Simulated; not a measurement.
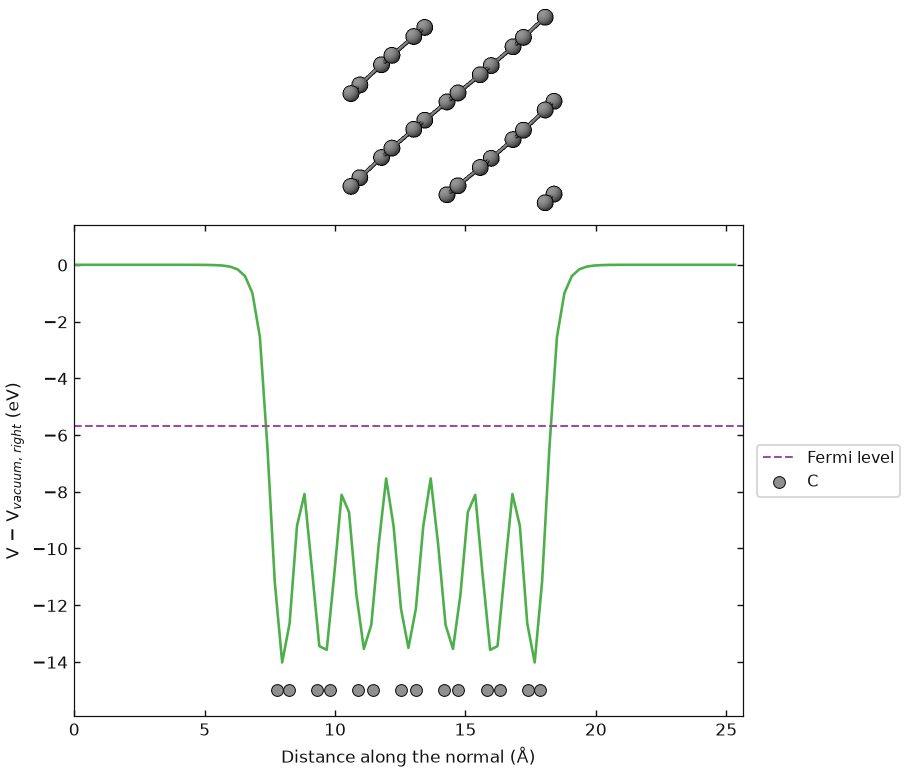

Plane-averaged electrostatic potential energy of an electron across the slab; circles at the bottom mark the heights of the atoms (positions after relaxation). The structure is drawn too. System: a (111) slab cut from C (C2/m), 14 atoms in the cell. Computed with an electronic-structure code: DFT PBEsol, scalar-relativistic, plane waves, PAW, no spin polarisation, 11×6×1 k mesh, 420 eV cutoff, Gaussian smearing of 0.05 eV.

The work function is 5.68 eV, the same on both faces. The two vacuum levels agree, so the slab has no net dipole along its normal. The outermost atoms are 10.1 Å apart, which leaves 15.6 Å of vacuum in a cell 25.6 Å high.

Cost: the PBEsol relaxation behind this (14 atoms in its input) took 17 min of wall time on one thread of Arm Neoverse N1, with a peak memory of 0.6 GiB. The host was shared, so the time is rough. The program was a development build.
